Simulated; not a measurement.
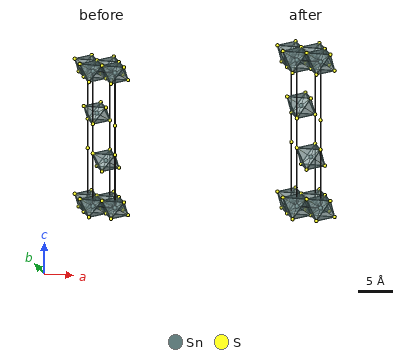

The structure of crystalline SnS2 (a generated structure, set up in R-3m) (coarse preliminary run) before (left) and after (right) a relaxation, at one scale.

A polyhedral model of the conventional cell (3 times the calculation's cell), seen slightly off an axis. Lengths and directions refer to the drawn axes.

Case: Ni → Sn on all its sites, cell and atoms relaxed.

All numbers below come from an electronic-structure code, DFT PBE, scalar-relativistic, plane waves, PAW. Set-up: plane-wave cutoff 420 eV; k-point mesh 6 × 6 × 6; occupations gaussian; smearing width 0.1 eV; no spin polarisation; cell and atoms relaxed; force threshold 0.05 eV/Å; at most 60 steps.

Describe what moved and what it gained.

The largest moves relative to the cell, 0.17 Å, are those of S atoms. Sn stays in place. The volume changes by +24.9 %, with a = b 3.447 → 3.702 Å (+7.4 %), c 20.710 → 22.427 Å (+8.3 %). Among the contacts that change: S–Sn 2.326 → 2.599 Å. Among the angles between lasting bonds that change: S–Sn–S 95.6° → 90.9°, Sn–S–Sn 95.6° → 90.9°, S–Sn–S 84.4° → 89.1°. The space group stays R-3m (No. 166). Over 4 accepted moves (5 points after the start) the energy falls by 798 meV per atom. Largest force component: 6 eV/Å at the start, 0.0015 eV/Å at the end. Pressure: 35.41 GPa at the start and 0.02 GPa at the end. At 1 point the geometry stayed and the basis and grid were re-selected for the new cell (energy shift of 2.1 meV per atom at most each time).

Cost: the PBE cell relaxation behind this (3 atoms in its input) took 17 s (wall time) on one thread (processor not recorded). Launch command: `dft run input.yaml --threads 1 --pin off --max-ram 1331MiB --backend cpu --events-out ev --progress --plain --runs-dir out`. The program was a development build.
